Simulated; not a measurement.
**Geometry relaxation, with input and output: HfSi$_{31}$ (part 3 of 3)**

The same run, continued: HfSi$_{31}$ (defect cell, 32 atoms in the cell); DFT PBE, scalar-relativistic, plane waves, PAW, spin-polarised; cutoff 420 eV, 3×3×1 k-mesh, Gaussian smearing of 0.05 eV, collinear spins. The structure derives from an entry of the Crystallography Open Database.

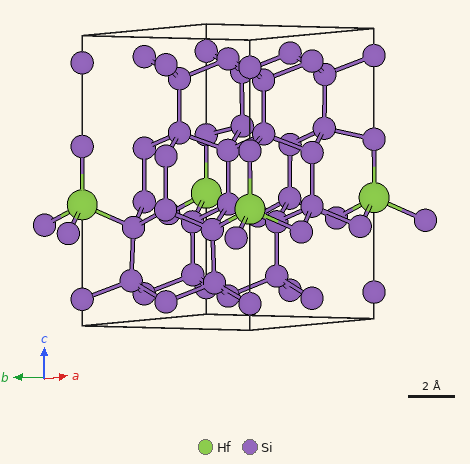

Figure 1. The geometry at step 5 of the log (ball-and-stick view of the cell of the calculation, seen at an oblique angle; bonded neighbours outside the cell are drawn too).

Trajectory as extended XYZ (Å, eV, eV/Å), 7 of the 10 frames kept, from step=1 to step=10:
```
32
Lattice="7.5896 0.0000 0.0000 -3.7948 6.5728 0.0000 0.0000 0.0000 12.7099" Properties=species:S:1:pos:R:3:forces:R:3 step=1 energy=-35426.48566
Hf    0.0199   -0.0219    5.1395    1.2795   0.1530   1.3321
Si   -1.8974    3.2864    5.1628   -0.1286  -0.3394   0.6118
Si    3.7948    0.0000    5.1628   -0.0181  -0.0275   0.4522
Si    1.8974    3.2864    5.1628   -0.0151  -0.2762   0.5426
Si    0.0000    0.0000   11.5177    0.0001  -0.0007   0.4250
Si   -1.8974    3.2864   11.5177   -0.0167  -0.0192   0.3158
Si    3.7948    0.0000   11.5177    0.0144   0.0217   0.3044
Si    1.8974    3.2864   11.5177    0.0198  -0.0032   0.2966
Si    0.0000    0.0000    1.1922   -0.0340   0.0102  -0.4195
Si   -1.8974    3.2864    1.1922    0.0216   0.0106  -0.3401
Si    3.7948    0.0000    1.1922    0.0066  -0.0230  -0.2858
Si    1.8974    3.2864    1.1922   -0.0258   0.0208  -0.2750
Si    0.0062    0.0002    7.5385   -0.1069   0.0302   2.6742
Si   -1.8974    3.2864    7.5471   -0.0250   0.0051  -0.3688
Si    3.7948    0.0000    7.5471   -0.0253   0.0287  -0.3770
Si    1.8974    3.2864    7.5471    0.0238  -0.0258  -0.3738
Si   -0.0118    2.1780    4.3923    0.0901   3.5053  -1.7152
Si   -1.8673    5.4229    4.3469    2.6309  -1.0779  -1.3593
Si    3.7948    2.1909    4.3684   -0.0086  -0.0177  -0.1993
Si    1.9315    5.4725    4.4294   -3.8703  -1.9170  -2.1717
Si    1.8974    1.0955   10.7233    0.0648   0.0372  -0.1335
Si    0.0000    4.3819   10.7233    0.0017  -0.0021  -0.1310
Si    5.6922    1.0955   10.7233   -0.0638   0.0343  -0.1241
Si    3.7948    4.3819   10.7233   -0.0029  -0.0760  -0.1290
Si    0.0000    2.1909    1.9866   -0.0045   0.0316   0.2450
Si   -1.8974    5.4773    1.9866    0.0662  -0.0636  -0.0191
Si    3.7948    2.1909    1.9866    0.0108   0.0040   0.1331
Si    1.8974    5.4773    1.9866    0.0197  -0.0117   0.4109
Si    1.8974    1.0955    8.3415    0.1048   0.0509   0.2182
Si    0.0000    4.3819    8.3415    0.0076   0.0037   0.1276
Si    5.6922    1.0955    8.3415   -0.0193   0.0033   0.1482
Si    3.7948    4.3819    8.3415    0.0023  -0.0695   0.1846
32
Lattice="7.5896 0.0000 0.0000 -3.7948 6.5728 0.0000 0.0000 0.0000 12.7099" Properties=species:S:1:pos:R:3:forces:R:3 step=3 energy=-35428.09133
Hf    0.0244   -0.0124    5.3116    0.0058  -0.0059   0.0062
Si   -1.9129    3.2696    5.1844    0.0181   0.0163  -0.0357
Si    3.7929    0.0109    5.1796   -0.0014  -0.0216  -0.0083
Si    1.9042    3.2706    5.1790   -0.0104   0.0104  -0.0010
Si    0.0011   -0.0017   11.5256   -0.0041  -0.0016  -0.0721
Si   -1.8940    3.2841   11.5279    0.0316   0.0189  -0.0029
Si    3.7996   -0.0037   11.5332   -0.0008  -0.0391  -0.0060
Si    1.8975    3.2874   11.5354   -0.0331   0.0187  -0.0086
Si   -0.0023    0.0006    1.1568    0.0187  -0.0042   0.0752
Si   -1.8980    3.2825    1.1307   -0.0128   0.0009   0.0919
Si    3.8021    0.0017    1.1360   -0.0129   0.0116   0.0852
Si    1.9014    3.2885    1.1386    0.0131  -0.0137   0.0865
Si    0.0042    0.0004    7.8791    0.0120   0.0007  -0.1372
Si   -1.8936    3.2867    7.5440    0.0101   0.0076  -0.0842
Si    3.7951   -0.0047    7.5403   -0.0083  -0.0095  -0.0746
Si    1.8968    3.2850    7.5411   -0.0089  -0.0029  -0.0835
Si   -0.0056    2.3009    4.2432   -0.0044   0.0242   0.0695
Si   -1.7771    5.3983    4.2310   -0.0003  -0.0040   0.0751
Si    3.7912    2.1862    4.3220    0.0043   0.0071   0.1332
Si    1.7986    5.4153    4.2570   -0.0133  -0.0076   0.0667
Si    1.9224    1.1072   10.7656   -0.0751  -0.0453  -0.0262
Si    0.0026    4.3805   10.7262   -0.0059  -0.0007  -0.0856
Si    5.6724    1.1053   10.7549    0.0806  -0.0425  -0.0329
Si    3.7956    4.3548   10.7591    0.0050   0.0885  -0.0305
Si    0.0024    2.2094    1.9129   -0.0110  -0.0292   0.0637
Si   -1.8790    5.4682    1.9030   -0.0272   0.0024   0.0750
Si    3.7957    2.1903    1.9481    0.0104   0.0042   0.0693
Si    1.8849    5.4684    1.9263    0.0287   0.0169   0.0514
Si    1.9410    1.1177    8.4196    0.0481   0.0300  -0.0788
Si    0.0026    4.3804    8.3568    0.0047   0.0000  -0.0502
Si    5.6542    1.1158    8.4087   -0.0549   0.0270  -0.0607
Si    3.7958    4.3355    8.4124   -0.0062  -0.0573  -0.0702
32
Lattice="7.5896 0.0000 0.0000 -3.7948 6.5728 0.0000 0.0000 0.0000 12.7099" Properties=species:S:1:pos:R:3:forces:R:3 step=4 energy=-35428.10571
Hf    0.0066   -0.0028    5.3014   -0.0006   0.0019   0.0085
Si   -1.9079    3.2783    5.1803    0.0059   0.0010  -0.0053
Si    3.7964    0.0087    5.1802    0.0006  -0.0078  -0.0049
Si    1.9075    3.2755    5.1809   -0.0071   0.0024  -0.0049
Si    0.0020   -0.0025   11.5214   -0.0026  -0.0005  -0.0127
Si   -1.8931    3.2848   11.5346    0.0065   0.0013  -0.0159
Si    3.7980   -0.0052   11.5356    0.0024  -0.0081  -0.0175
Si    1.8978    3.2853   11.5355   -0.0076   0.0049  -0.0157
Si    0.0028   -0.0027    1.1634    0.0055  -0.0007   0.0055
Si   -1.8982    3.2807    1.1478   -0.0008  -0.0017   0.0152
Si    3.7999    0.0013    1.1486   -0.0014   0.0019   0.0189
Si    1.9043    3.2828    1.1486    0.0051  -0.0057   0.0194
Si    0.0025   -0.0027    7.8575    0.0011   0.0002   0.0093
Si   -1.8908    3.2867    7.5287   -0.0004   0.0005   0.0098
Si    3.7961   -0.0088    7.5287    0.0007   0.0030   0.0076
Si    1.8944    3.2853    7.5297    0.0030   0.0002   0.0055
Si   -0.0011    2.3148    4.2535    0.0010   0.0109   0.0004
Si   -1.7839    5.4097    4.2511    0.0113  -0.0024  -0.0017
Si    3.7952    2.1877    4.3457    0.0017   0.0001  -0.0017
Si    1.7916    5.4108    4.2582   -0.0108  -0.0053  -0.0020
Si    1.9188    1.1034   10.7511   -0.0049  -0.0028  -0.0022
Si    0.0023    4.3792   10.7181   -0.0010  -0.0004  -0.0017
Si    5.6758    1.1036   10.7477    0.0063  -0.0015  -0.0037
Si    3.7970    4.3578   10.7492    0.0015   0.0057  -0.0041
Si    0.0037    2.2041    1.9273   -0.0039  -0.0010  -0.0067
Si   -1.8796    5.4665    1.9254   -0.0055   0.0015  -0.0070
Si    3.7975    2.1880    1.9721   -0.0015   0.0023   0.0000
Si    1.8881    5.4668    1.9315   -0.0015   0.0030  -0.0097
Si    1.9417    1.1164    8.3983    0.0133   0.0083   0.0011
Si    0.0022    4.3789    8.3471   -0.0023  -0.0023   0.0062
Si    5.6520    1.1167    8.3944   -0.0135   0.0088   0.0077
Si    3.7965    4.3307    8.3962   -0.0002  -0.0178   0.0023
32
Lattice="7.5896 0.0000 0.0000 -3.7948 6.5728 0.0000 0.0000 0.0000 12.7099" Properties=species:S:1:pos:R:3:forces:R:3 step=5 energy=-35428.10589
Hf    0.0066   -0.0028    5.3014   -0.0008   0.0023   0.0078
Si   -1.9161    3.2924    5.1803    0.0059   0.0012  -0.0054
Si    3.8126    0.0087    5.1802    0.0006  -0.0079  -0.0049
Si    1.8993    3.2614    5.1809   -0.0071   0.0027  -0.0050
Si    0.0020   -0.0025   11.5214   -0.0026  -0.0004  -0.0128
Si   -1.8940    3.2863   11.5346    0.0068   0.0007  -0.0159
Si    3.7998   -0.0052   11.5356    0.0018  -0.0081  -0.0175
Si    1.8969    3.2838   11.5355   -0.0073   0.0054  -0.0157
Si    0.0028   -0.0027    1.1634    0.0055  -0.0007   0.0056
Si   -1.8987    3.2815    1.1478   -0.0007  -0.0018   0.0152
Si    3.8008    0.0013    1.1486   -0.0016   0.0019   0.0189
Si    1.9039    3.2821    1.1486    0.0052  -0.0055   0.0194
Si    0.0025   -0.0027    7.8575    0.0011   0.0002   0.0092
Si   -1.8922    3.2892    7.5287    0.0004  -0.0007   0.0095
Si    3.7990   -0.0088    7.5287   -0.0007   0.0030   0.0073
Si    1.8930    3.2828    7.5297    0.0036   0.0014   0.0052
Si   -0.0168    2.3148    4.2535   -0.0058   0.0103   0.0003
Si   -1.7761    5.4233    4.2511    0.0148   0.0033  -0.0017
Si    3.7952    2.1877    4.3457    0.0017   0.0000  -0.0013
Si    1.7995    5.3971    4.2582   -0.0074  -0.0112  -0.0020
Si    1.9197    1.1018   10.7511   -0.0043  -0.0038  -0.0022
Si    0.0023    4.3792   10.7181   -0.0010  -0.0004  -0.0017
Si    5.6767    1.1052   10.7477    0.0069  -0.0004  -0.0037
Si    3.7951    4.3578   10.7492    0.0003   0.0058  -0.0041
Si    0.0025    2.2041    1.9273   -0.0005  -0.0010  -0.0060
Si   -1.8791    5.4675    1.9254   -0.0073  -0.0014  -0.0067
Si    3.7975    2.1880    1.9721   -0.0015   0.0023   0.0001
Si    1.8887    5.4659    1.9315   -0.0031   0.0059  -0.0092
Si    1.9429    1.1144    8.3983    0.0144   0.0065   0.0011
Si    0.0022    4.3789    8.3471   -0.0023  -0.0023   0.0062
Si    5.6531    1.1187    8.3944   -0.0125   0.0107   0.0077
Si    3.7942    4.3307    8.3962   -0.0022  -0.0179   0.0022
32
Lattice="7.5896 0.0000 0.0000 -3.7948 6.5728 0.0000 0.0000 0.0000 12.7099" Properties=species:S:1:pos:R:3:forces:R:3 step=7 energy=-35428.10679
Hf    0.0053   -0.0024    5.3039   -0.0009  -0.0002   0.0007
Si   -1.9250    3.3113    5.1800   -0.0020   0.0051  -0.0002
Si    3.8345    0.0078    5.1799    0.0061  -0.0009  -0.0002
Si    1.8887    3.2442    5.1798   -0.0036  -0.0041  -0.0002
Si    0.0022   -0.0029   11.5190   -0.0001  -0.0001   0.0002
Si   -1.8949    3.2878   11.5343    0.0002   0.0002  -0.0005
Si    3.8017   -0.0057   11.5350    0.0001  -0.0003  -0.0005
Si    1.8955    3.2819   11.5353   -0.0002   0.0000  -0.0003
Si    0.0026   -0.0029    1.1619    0.0003   0.0001  -0.0009
Si   -1.8993    3.2812    1.1489    0.0002  -0.0010  -0.0001
Si    3.7991    0.0017    1.1497   -0.0011   0.0004  -0.0001
Si    1.9039    3.2813    1.1500    0.0009   0.0004   0.0000
Si    0.0029   -0.0027    7.8605   -0.0003  -0.0002   0.0015
Si   -1.8932    3.2928    7.5287   -0.0003  -0.0005   0.0011
Si    3.8036   -0.0091    7.5287   -0.0001   0.0004   0.0010
Si    1.8909    3.2802    7.5288    0.0004   0.0002   0.0008
Si   -0.0369    2.3145    4.2533   -0.0092  -0.0001   0.0001
Si   -1.7663    5.4426    4.2518    0.0054   0.0093   0.0007
Si    3.7961    2.1878    4.3473    0.0001  -0.0001   0.0001
Si    1.8101    5.3795    4.2563    0.0053  -0.0090  -0.0013
Si    1.9210    1.0998   10.7499    0.0008  -0.0012  -0.0002
Si    0.0023    4.3789   10.7185    0.0001   0.0001   0.0002
Si    5.6780    1.1070   10.7476    0.0009   0.0011   0.0004
Si    3.7928    4.3573   10.7483   -0.0014   0.0001   0.0000
Si    0.0018    2.2034    1.9270    0.0025   0.0001  -0.0006
Si   -1.8806    5.4674    1.9258   -0.0020  -0.0026  -0.0005
Si    3.7972    2.1879    1.9738    0.0001   0.0001   0.0004
Si    1.8880    5.4662    1.9295   -0.0022   0.0025  -0.0009
Si    1.9462    1.1127    8.3974    0.0006  -0.0001  -0.0010
Si    0.0025    4.3789    8.3483   -0.0003  -0.0002   0.0008
Si    5.6541    1.1225    8.3951    0.0002   0.0007   0.0000
Si    3.7912    4.3289    8.3958   -0.0004  -0.0004  -0.0004
32
Lattice="7.5896 0.0000 0.0000 -3.7948 6.5728 0.0000 0.0000 0.0000 12.7099" Properties=species:S:1:pos:R:3:forces:R:3 step=9 energy=-35428.11853
Hf   -0.0158   -0.0007    5.2960    0.0331  -0.0253   0.0200
Si   -1.9883    3.4446    5.1768   -0.0244   0.0468   0.0144
Si    3.9944    0.0078    5.1781    0.0233  -0.0069   0.0104
Si    1.8173    3.1220    5.1781   -0.0161  -0.0513   0.0151
Si    0.0057   -0.0035   11.5118   -0.0140  -0.0092   0.0298
Si   -1.9057    3.3006   11.5410    0.0008   0.0250  -0.0011
Si    3.8145   -0.0006   11.5359    0.0294  -0.0180   0.0165
Si    1.8913    3.2595   11.5381   -0.0156   0.0081   0.0090
Si   -0.0001   -0.0052    1.1601    0.0070   0.0113  -0.0421
Si   -1.8992    3.2813    1.1578   -0.0141  -0.0263  -0.0221
Si    3.7900    0.0000    1.1537   -0.0458   0.0368  -0.0414
Si    1.9022    3.2770    1.1551    0.0257   0.0010  -0.0478
Si    0.0027   -0.0054    7.8536   -0.0020  -0.0028   0.0058
Si   -1.9006    3.3174    7.5257   -0.0218   0.0320  -0.0101
Si    3.8355   -0.0138    7.5264    0.0563  -0.0069  -0.0139
Si    1.8742    3.2630    7.5254   -0.0337  -0.0361  -0.0048
Si   -0.1773    2.3136    4.2558   -0.0015   0.0488  -0.0362
Si   -1.6967    5.5862    4.2666    0.0007  -0.0248  -0.0521
Si    3.8017    2.1916    4.3544    0.0081  -0.0017   0.0244
Si    1.8836    5.2464    4.2410   -0.0325   0.0030  -0.0377
Si    1.9316    1.0825   10.7331   -0.0268  -0.0078   0.0200
Si    0.0046    4.3777   10.7365   -0.0131   0.0038  -0.0225
Si    5.6878    1.1244   10.7472    0.0094  -0.0235   0.0097
Si    3.7725    4.3536   10.7444    0.0268   0.0255   0.0127
Si    0.0010    2.1999    1.9315   -0.0281  -0.0142   0.0381
Si   -1.8882    5.4663    1.9371    0.0197   0.0300   0.0756
Si    3.7965    2.1865    1.9792    0.0097  -0.0031   0.0394
Si    1.8806    5.4658    1.9189    0.0389  -0.0255   0.0538
Si    1.9624    1.0900    8.3796   -0.0349   0.0503   0.0059
Si    0.0017    4.3794    8.3676    0.0118  -0.0014  -0.0747
Si    5.6694    1.1468    8.3933   -0.0299  -0.0410  -0.0003
Si    3.7665    4.3255    8.3904    0.0535   0.0036   0.0060
32
Lattice="7.5896 0.0000 0.0000 -3.7948 6.5728 0.0000 0.0000 0.0000 12.7099" Properties=species:S:1:pos:R:3:forces:R:3 step=10 energy=-35428.12521
Hf    0.0001   -0.0035    5.2869    0.0011  -0.0006  -0.0040
Si   -2.0168    3.4840    5.1789   -0.0186   0.0087  -0.0013
Si    4.0337    0.0038    5.1785    0.0161   0.0114  -0.0001
Si    1.7894    3.0772    5.1787    0.0011  -0.0201  -0.0013
Si    0.0026   -0.0032   11.5203   -0.0003  -0.0004  -0.0041
Si   -1.9069    3.3058   11.5371    0.0022   0.0032  -0.0018
Si    3.8217   -0.0032   11.5360    0.0015  -0.0042  -0.0014
Si    1.8859    3.2615   11.5361   -0.0034  -0.0002  -0.0012
Si    0.0022   -0.0033    1.1657    0.0009   0.0005   0.0035
Si   -1.8998    3.2821    1.1544   -0.0070  -0.0063   0.0029
Si    3.7970    0.0022    1.1532   -0.0029   0.0100   0.0032
Si    1.9029    3.2792    1.1532    0.0108  -0.0029   0.0034
Si    0.0023   -0.0031    7.8456    0.0004   0.0001   0.0036
Si   -1.9073    3.3235    7.5237   -0.0057  -0.0004   0.0004
Si    3.8394   -0.0120    7.5233    0.0012   0.0066   0.0011
Si    1.8721    3.2529    7.5233    0.0029  -0.0048   0.0017
Si   -0.2285    2.3153    4.2556    0.0001   0.0104  -0.0009
Si   -1.6688    5.6134    4.2566    0.0079  -0.0060  -0.0031
Si    3.7985    2.1883    4.3593   -0.0006  -0.0002   0.0083
Si    1.9054    5.2088    4.2521   -0.0085  -0.0038   0.0008
Si    1.9311    1.0787   10.7434    0.0013  -0.0014   0.0055
Si    0.0021    4.3792   10.7233    0.0005   0.0009   0.0005
Si    5.6907    1.1271   10.7459   -0.0003   0.0000   0.0050
Si    3.7690    4.3576   10.7455    0.0002   0.0020   0.0046
Si   -0.0009    2.2027    1.9364   -0.0037   0.0009  -0.0017
Si   -1.8808    5.4693    1.9373    0.0027   0.0036   0.0000
Si    3.7971    2.1880    1.9839   -0.0012   0.0003  -0.0046
Si    1.8870    5.4640    1.9337    0.0022  -0.0052  -0.0001
Si    1.9606    1.0874    8.3883    0.0069   0.0030  -0.0023
Si    0.0028    4.3789    8.3523   -0.0002  -0.0002  -0.0091
Si    5.6693    1.1477    8.3909   -0.0072   0.0031  -0.0045
Si    3.7631    4.3292    8.3904   -0.0003  -0.0080  -0.0031
```

Summary:

| quantity | value |
| --- | --- |
| outcome | converged |
| electrons treated | 150 |
| free energy | −35428.1252 eV |
| Fermi energy | 7.019 eV |
| net moment of the cell | 0.00 μB |
| integrated absolute moment | 0.00 μB |
| final volume | 634.03 Å³ |
| largest force (length of the vector) at the end | 0.021 eV/Å |
| wall time | 3.6 min (CPU time 14 min) |
| peak memory | 1.8 GiB |

Notes:

Warnings of the run: starting moments were lost or changed. Spin–orbit coupling is left out, which matters for Hf. The k-point mesh may be coarse for a cell of this size, so the results may not be converged.

Hardware used: 4 threads of Arm Neoverse V2. The host was shared with other jobs. The program was a development build.
